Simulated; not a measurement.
## Single-point calculation, with input and output: MoS2

MoS2 (slab, 12 atoms in the cell), computed with DFT PBE+D3(BJ), scalar-relativistic, plane waves, PAW, no spin polarisation.

The structure derives from an entry of the Crystallography Open Database. It belongs to a series of runs on one base structure; here: the slab at its places in the relaxed adsorbed structure. Figures and captions count atoms from 1; the log counts them from 0 in places.

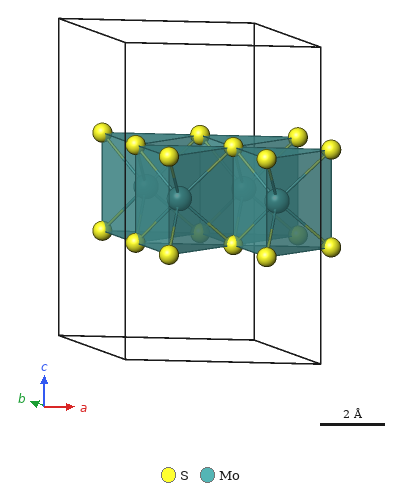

The structure (polyhedral view of the cell of the calculation, with the vacuum cut short, seen slightly off an axis; polyhedra are completed across the faces of the cell). An atom can appear more than once, as a periodic image.

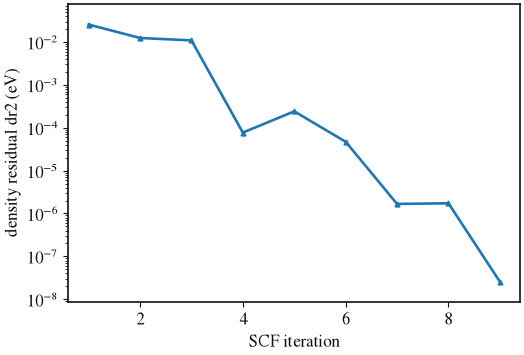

Convergence of the self-consistent field: density residual dr2 against the SCF iteration. The residual comes down, with one marked jump up, by a factor of about 3, at step 5.

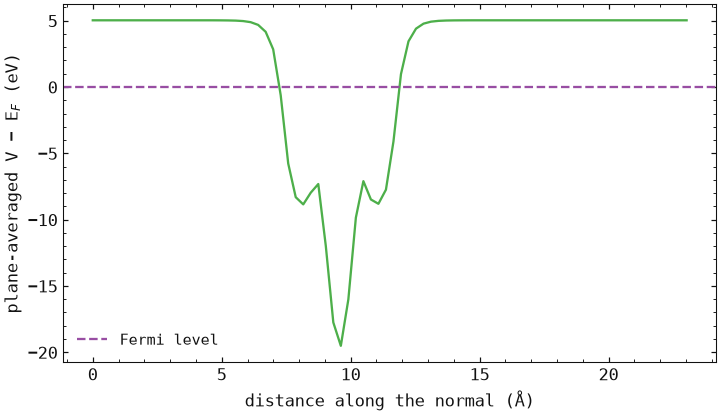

Plane average of the electrostatic potential energy of an electron across the cell, from the Fermi level. The vacuum level lies 5.03 eV above the Fermi level.

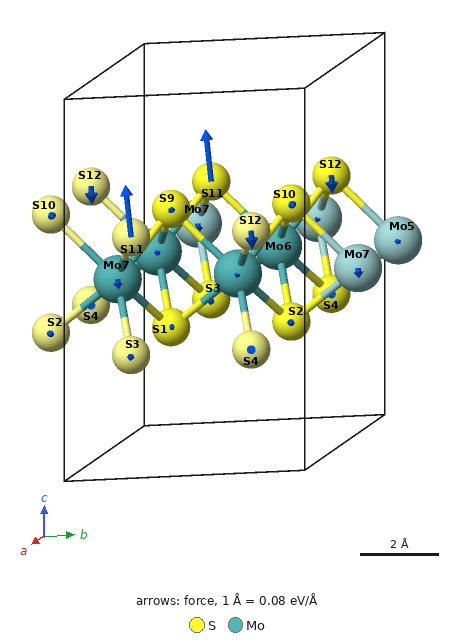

Forces on the atoms as blue arrows (ball-and-stick view of the cell of the calculation, with the vacuum cut short, seen slightly off an axis; neighbours outside the cell are drawn fainter; atoms are numbered from 1 in the order of the input); the smallest are left out. The largest act on S11 (0.11 eV/Å); S12 (0.04 eV/Å). The geometry is not a stationary point of this energy.

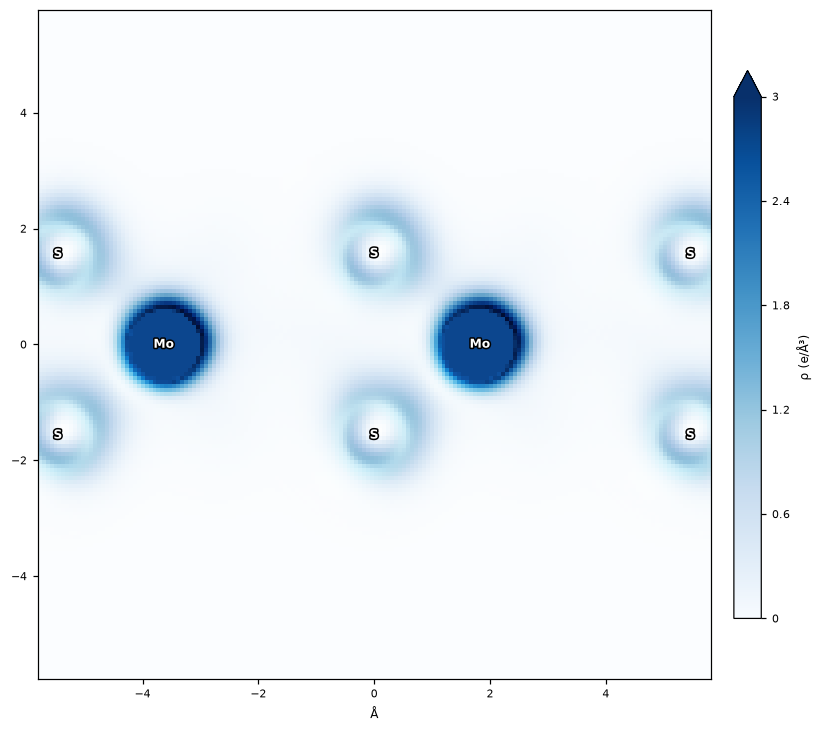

Valence electron density on the (110) plane of the calculation cell, a cut from vacuum to vacuum. Atoms in the plane: S and Mo. Mo–S (2.40 Å): the density is about 0.61 e/Å³ at the midpoint. The density dies away to nearly zero in the vacuum. The plotted fields are those of the smooth pseudo-waves, so they aren't physical inside the PAW spheres.

The input and output of the run follow.

## The input
```yaml
crystal:
  lattice:
    - [6.3058975174, 0.0, 0.0]
    - [-3.1529487587, 5.4610674438, 0.0]
    - [0.0, 0.0, 23.3180323976]
  atoms:
    - { symbol: S, position: [0.6666666667, 0.3333333333, 0.3430821205] }
    - { symbol: S, position: [0.6666666667, 0.8333333333, 0.3430821205] }
    - { symbol: S, position: [0.1666666667, 0.3333333333, 0.3430821205] }
    - { symbol: S, position: [0.1666666667, 0.8333333333, 0.3430821205] }
    - { symbol: Mo, position: [0.3333860461, 0.16650235, 0.4102929475] }
    - { symbol: Mo, position: [0.3334456147, 0.6669503159, 0.4102619965] }
    - { symbol: Mo, position: [0.8331697769, 0.1665861348, 0.410328888] }
    - { symbol: Mo, position: [0.8332980072, 0.6666601113, 0.4103828567] }
    - { symbol: S, position: [0.6664710241, 0.3331353977, 0.4776127476] }
    - { symbol: S, position: [0.666385052, 0.8332520537, 0.4776015392] }
    - { symbol: S, position: [0.167238223, 0.3337424216, 0.4771945202] }
    - { symbol: S, position: [0.1666665216, 0.8333045105, 0.4777011647] }
basis:
  ecutwfc: 420
kpoints:
  mp_grid: { grid: [3, 3, 1] }
hamiltonian:
  xc: pbe
  dispersion: d3bj
scf:
  occupations: { method: gaussian, width: 0.05 }
output:
  forces: true
  eigenvalues: true
  write_density: true
  volumetric_format: npy
efield:
  axis: 3
  dipole_correction: true
  ramp_width: 0.04
```

Run as:
```bash
dft run input.yaml --threads 4 --pin off --max-ram 10240MiB --backend cpu --events-out ev --progress --plain --runs-dir out
```

## Output
```
Engine: dft, x86_64-unknown-linux-gnu
Pseudopotentials: kind: paw
Pseudopotential: S, paw, valence charge 6, recommended cutoff 420 eV (normal), S.paw
Pseudopotential: Mo, paw, valence charge 14, recommended cutoff 420 eV (normal), Mo.paw
Functional definition: PBE
  parameter kappa = 0.804
  parameter beta = 0.06672455060314922
  exchange = pbe_x(kappa = kappa, mu = beta*pi^2/3)
  correlation = pbe_c(beta = beta)
Crystal: 12 atoms, lattice volume = 803.001 Å³
Basis set: ecut = 420 eV, 15725 PW (Γ), exchange–correlation on 90×90×320 points (8 copies of the dense FFT grid, shifted against one another)
Bands: 64, of which v1, the nominal top of the filled ones, is band 52 counted from 1 (51 counted from 0)
Symmetry: 1 space group operations
Space group: P1 (ITA 1), of the structure as read, at distance tolerance 9.3e-5 Å
k-points: 5 of 9 (time reversal used)
Non-local potential: S, projectors of the file, l = 0: 2, l = 1: 2, l = 2: 2
Non-local potential: Mo, projectors of the file, l = 0: 3, l = 1: 2, l = 2: 2, l = 3: 1
PAW form: soft (Blöchl's): semilocal exchange-correlation on the pseudo side does not see the compensation charge
PAW one-centre angular grid: S, 110 points (default); XC on 64 Gauss nodes
PAW one-centre angular grid: Mo, 590 points (default); XC on 64 Gauss nodes
Initial density: superposition of atomic densities (neutral atoms: chi_scale 0, normalization atom), corrected by the library's trained network
Initial wavefunctions: pseudopotential atomic-orbital guess
Functional: x = pbe(κ = 0.804, μ = 0.2195149727645171), c = pbe(β = 0.06672455060314922)
SCF iter   1: F=—  HF=-27055.020417 eV  |F-HF|=—  |Δ(HF+E_count)|=         —  Δρ=2.89e-3  dr2=2.55e-2  ethr=1.77e-3  p=0.000 e·Å  D=1.63e-5 V/Å  ΔV_dip=-0.00 eV  dr2_dipole=4.51e-8  V_vac-E_F(+/−)=5.22/5.22 eV  ⟨swp⟩=8.2  Hψ=1540  notcnv=0
efield: sawtooth ramp at fractional position 0.8904 (placed from the atoms, in the widest stretch of the axis that holds none; the zero of the levels goes with the place), width 0.0400; the density the first Hamiltonian is built on has a dipole p = 0.000 e·Å; the dipole correction subtracts the counter field D = 1.63e-5 V/Å, which shifts the + side's vacuum level by -0.00 eV against the − side's; the planar-averaged density in the ramp window peaks in size at 8.6e-6 e/Å³
preconditioner: auto → Resta (q_TF=auto, 1.941 Å⁻¹)  ε∞=3.1  [insulator: Δε(μ)=1.781 eV  Ē_g=7.733 eV  σ=0.050 eV  W_gap=1.00  n_scr=80 (ndim 8)  ℏωp=11.1 eV  f_vac=0.705  D(μ)=0.00/eV (n_scr^D=0)  ε∞_Penn≈3.1  vacuum switching on, ρ_ref=4.3e-3 e/Å³]
SCF iter   2: F=—  HF=-27055.043237 eV  |F-HF|=—  |Δ(HF+E_count)|=   2.28e-2  Δρ=1.66e-3  dr2=1.24e-2  ethr=2.45e-5  p=-0.000 e·Å  D=-1.68e-5 V/Å  ΔV_dip=0.00 eV  dr2_dipole=4.42e-8  V_vac-E_F(+/−)=5.10/5.10 eV  ⟨swp⟩=2.0  Hψ=661  notcnv=0  defer=12
SCF iter   3: F=—  HF=-27055.052551 eV  |F-HF|=—  |Δ(HF+E_count)|=   9.31e-3  Δρ=1.01e-3  dr2=1.09e-2  ethr=1.19e-5  p=0.000 e·Å  D=4.17e-6 V/Å  ΔV_dip=-0.00 eV  dr2_dipole=1.04e-7  V_vac-E_F(+/−)=5.11/5.11 eV  ⟨swp⟩=2.2  Hψ=486  notcnv=0  defer=12
SCF iter   4: F=—  HF=-27055.054193 eV  |F-HF|=—  |Δ(HF+E_count)|=   1.64e-3  Δρ=8.23e-5  dr2=7.70e-5  ethr=1.05e-5  p=-0.000 e·Å  D=-2.44e-5 V/Å  ΔV_dip=0.00 eV  dr2_dipole=3.04e-8  V_vac-E_F(+/−)=5.04/5.04 eV  ⟨swp⟩=2.0  Hψ=423  notcnv=0  defer=12
SCF iter   5: F=—  HF=-27055.053974 eV  |F-HF|=—  |Δ(HF+E_count)|=   2.20e-4  Δρ=1.06e-4  dr2=2.41e-4  ethr=7.41e-8  p=0.000 e·Å  D=2.56e-5 V/Å  ΔV_dip=-0.00 eV  dr2_dipole=8.34e-7  V_vac-E_F(+/−)=5.03/5.03 eV  ⟨swp⟩=3.2  Hψ=638  notcnv=0  defer=12
SCF iter   6: F=—  HF=-27055.053953 eV  |F-HF|=—  |Δ(HF+E_count)|=   2.02e-5  Δρ=5.03e-5  dr2=4.71e-5  ethr=7.41e-8  p=-0.000 e·Å  D=-2.49e-5 V/Å  ΔV_dip=0.00 eV  dr2_dipole=4.72e-9  V_vac-E_F(+/−)=5.03/5.03 eV  ⟨swp⟩=2.0  Hψ=432  notcnv=0  defer=12
SCF iter   7: F=—  HF=-27055.053947 eV  |F-HF|=—  |Δ(HF+E_count)|=   6.29e-6  Δρ=1.16e-5  dr2=1.67e-6  ethr=4.53e-8  p=-0.000 e·Å  D=-3.70e-5 V/Å  ΔV_dip=0.00 eV  dr2_dipole=1.06e-7  V_vac-E_F(+/−)=5.03/5.03 eV  ⟨swp⟩=2.0  Hψ=388  notcnv=0  defer=12
SCF iter   8: F=—  HF=-27055.053947 eV  |F-HF|=—  |Δ(HF+E_count)|=   1.82e-7  Δρ=5.97e-6  dr2=1.73e-6  ethr=1.60e-9  p=0.000 e·Å  D=1.03e-5 V/Å  ΔV_dip=-0.00 eV  dr2_dipole=3.39e-7  V_vac-E_F(+/−)=5.03/5.03 eV  ⟨swp⟩=3.0  Hψ=611  notcnv=0  defer=12
SCF iter   9: F=-27055.053947 eV  HF=-27055.053947 eV  |F-HF|=8.33e-10  |Δ(HF+E_count)|=   7.14e-8  Δρ=1.42e-6  dr2=2.57e-8  ethr=9.62e-11  p=-0.000 e·Å  D=-2.06e-5 V/Å  ΔV_dip=0.00 eV  dr2_dipole=6.47e-10  V_vac-E_F(+/−)=5.03/5.03 eV  ⟨swp⟩=10.2  Hψ=1710  notcnv=0
SCF 1 converged in 9 iterations: F = -27055.053947 eV  dr2 = 2.57e-8
  greatest PAW one-centre occupation: 0.998 electrons in one spin orbital (limit 2), on the Mo atom at site 5 (counted from 0), in its partial waves of l = 0
SCF converged after 9 iterations
Free energy (F): -27055.053947 eV
Harris-Foulkes:  -27055.053947 eV  (|F-HF|=8.33e-10)
Internal energy: -27055.053947 eV  (E = F + TS)
E sigma→0 (E₀):  -27055.053947 eV
Fermi energy:    -0.720460 eV
Dipole field:    D = -0.000003 V/Å  (p = -0.000016 e·Å, saw-weighted, corrected)
Work function:   Φ+ = 5.0278 eV   Φ− = 5.0277 eV
Levels:          The Fermi level and band energies are counted from a zero that moves with the ramp; work functions are not
--- Per-component energies (eV) ---
  E_band       = -1855.224176
  E_kinetic    = 2625.235433
  E_local      = -80145.851115  (includes V_loc(G=0)·N_el)
  E_nonlocal   = 796.578977
  E_hartree    = 38551.254054
  E_xc         = -1514.246409
  E_vxc        = -1620.216856  (∫ρ·V_xc dr)
  E_paw        = -17606.221076  (= ΣΔE_a)
  E_vpaw       = -613.487064  (= ΣTr[D̂ρ^β])
  E_aug_tail   = 0.000157  (compensation charges beyond the density's cutoff)
  E_efield     = 0.000000  (sawtooth field / dipole correction)
  E_vefield    = -0.000001  (∫n·V_field dr)
  E_ewald      = 30242.030500
  E_disp       = -3.834469  (pairwise vdW)
  E_smearing   = -0.000000  (= −TS)
  E_closure    = 0.000000  (closes the sum)
  Σ components = -27055.053947   (vs F -27055.053947, Δ=0.00e0)
--- Forces (eV/Å), atoms counted from 1 ---
  atom   1  S      0.00252357     0.00763145     0.00218930
  atom   2  S      0.01171861     0.00143173    -0.00343078
  atom   3  S     -0.00177657    -0.00230469    -0.01313242
  atom   4  S     -0.01582882    -0.00521934    -0.00616852
  atom   5  Mo     0.00616655    -0.00023397    -0.00793776
  atom   6  Mo    -0.00495566     0.00085508     0.00210825
  atom   7  Mo     0.00493986     0.00379181    -0.02010633
  atom   8  Mo     0.00339291    -0.00215947    -0.00863333
  atom   9  S      0.00706567     0.00572904    -0.00651815
  atom  10  S      0.01171458     0.00944856    -0.00422765
  atom  11  S     -0.02478747    -0.02117222     0.10407335
  atom  12  S     -0.00017266     0.00220025    -0.03823358
  max |Σ_I F_I| component: 1.76e-5 eV/Å
--- Band table (eV; the first three rows and the last of 5) ---
  k-point 0: bands = ["-62.4441", "-62.4026", "-62.4013", "-62.4012", "-36.7672", "-36.7665", "-36.7663", "-36.6038", "-36.5212", "-36.5207", "-36.5200", "-36.4537", "-36.4535", "-36.4526", "-36.3590", "-36.3589", "-15.7848", "-14.4748", "-13.8315", "-13.8232", "-13.8206", "-13.6856", "-13.6840", "-13.6832", "-7.4649", "-7.4621", "-7.4606", "-7.2949", "-6.4843", "-6.4837", "-6.4830", "-5.7233", "-5.7189", "-5.7143", "-4.7699", "-4.7667", "-4.7641", "-4.1839", "-4.1837", "-3.5465", "-3.5437", "-3.5357", "-3.4661", "-3.0591", "-3.0580", "-2.5168", "-2.5147", "-2.5078", "-2.2570", "-2.2551", "-2.2491", "-1.6957", "0.7399", "0.7431", "0.7437", "1.2302", "1.2307", "1.2387", "1.2412", "1.2427", "1.4676", "1.4681", "2.2941", "2.2982"]
  k-point 1: bands = ["-62.4336", "-62.4124", "-62.4021", "-62.4013", "-36.7159", "-36.7157", "-36.6671", "-36.5831", "-36.5416", "-36.5211", "-36.5203", "-36.5067", "-36.5059", "-36.4633", "-36.4299", "-36.3827", "-15.3753", "-14.4196", "-14.3043", "-13.9140", "-13.8513", "-13.8443", "-13.6672", "-13.6660", "-6.9872", "-6.9861", "-6.9037", "-6.8687", "-6.5687", "-6.5682", "-5.8577", "-5.5224", "-5.4608", "-5.4575", "-4.9588", "-4.8568", "-4.8538", "-4.5679", "-4.4415", "-3.9696", "-3.9659", "-3.7629", "-3.6244", "-3.3597", "-3.3532", "-3.2800", "-2.9020", "-2.7017", "-2.6125", "-2.0952", "-2.0846", "-1.9517", "0.6619", "0.6687", "0.6760", "0.6981", "0.7434", "1.0327", "1.0730", "1.2847", "1.2888", "1.7601", "1.7610", "1.8301"]
  k-point 2: bands = ["-62.4336", "-62.4124", "-62.4021", "-62.4013", "-36.7160", "-36.7156", "-36.6671", "-36.5831", "-36.5416", "-36.5208", "-36.5206", "-36.5066", "-36.5060", "-36.4633", "-36.4299", "-36.3827", "-15.3754", "-14.4197", "-14.3042", "-13.9139", "-13.8493", "-13.8461", "-13.6674", "-13.6660", "-6.9870", "-6.9862", "-6.9037", "-6.8688", "-6.5693", "-6.5673", "-5.8577", "-5.5226", "-5.4595", "-5.4587", "-4.9590", "-4.8565", "-4.8540", "-4.5676", "-4.4418", "-3.9684", "-3.9670", "-3.7628", "-3.6249", "-3.3592", "-3.3539", "-3.2797", "-2.9021", "-2.7015", "-2.6123", "-2.0932", "-2.0867", "-1.9515", "0.6631", "0.6670", "0.6763", "0.6987", "0.7430", "1.0323", "1.0726", "1.2857", "1.2876", "1.7570", "1.7635", "1.8309"]
  k-point 4: bands = ["-62.4336", "-62.4124", "-62.4022", "-62.4012", "-36.7161", "-36.7155", "-36.6671", "-36.5831", "-36.5416", "-36.5211", "-36.5203", "-36.5068", "-36.5058", "-36.4633", "-36.4298", "-36.3827", "-15.3753", "-14.4195", "-14.3043", "-13.9140", "-13.8515", "-13.8441", "-13.6677", "-13.6654", "-6.9873", "-6.9859", "-6.9038", "-6.8686", "-6.5687", "-6.5684", "-5.8577", "-5.5224", "-5.4608", "-5.4575", "-4.9587", "-4.8565", "-4.8539", "-4.5680", "-4.4414", "-3.9695", "-3.9660", "-3.7629", "-3.6242", "-3.3597", "-3.3532", "-3.2800", "-2.9020", "-2.7016", "-2.6127", "-2.0946", "-2.0852", "-1.9517", "0.6625", "0.6680", "0.6761", "0.6982", "0.7433", "1.0329", "1.0730", "1.2846", "1.2891", "1.7598", "1.7616", "1.8299"]
```

## Summary

```json
{"quantity": "outcome", "value": "converged"}
{"quantity": "electrons treated", "value": "104"}
{"quantity": "free energy", "value": "−27055.0539 eV"}
{"quantity": "vacuum level above the Fermi level, top face", "value": "5.03 eV"}
{"quantity": "vacuum level above the Fermi level, bottom face", "value": "5.03 eV"}
{"quantity": "Fermi energy", "value": "−0.720 eV"}
{"quantity": "gap on the k-point mesh", "value": "1.78 eV"}
{"quantity": "vacuum level above the Fermi level (upper face)", "value": "5.03 eV"}
{"quantity": "largest force (length of the vector)", "value": "0.109 eV/Å"}
{"quantity": "hardware", "value": "4 threads of Intel Xeon (Granite Rapids), 64 GiB of memory available, shared host"}
{"quantity": "wall time", "value": "6.3 s (CPU time 22 s)"}
{"quantity": "peak memory", "value": "1.4 GiB"}
```
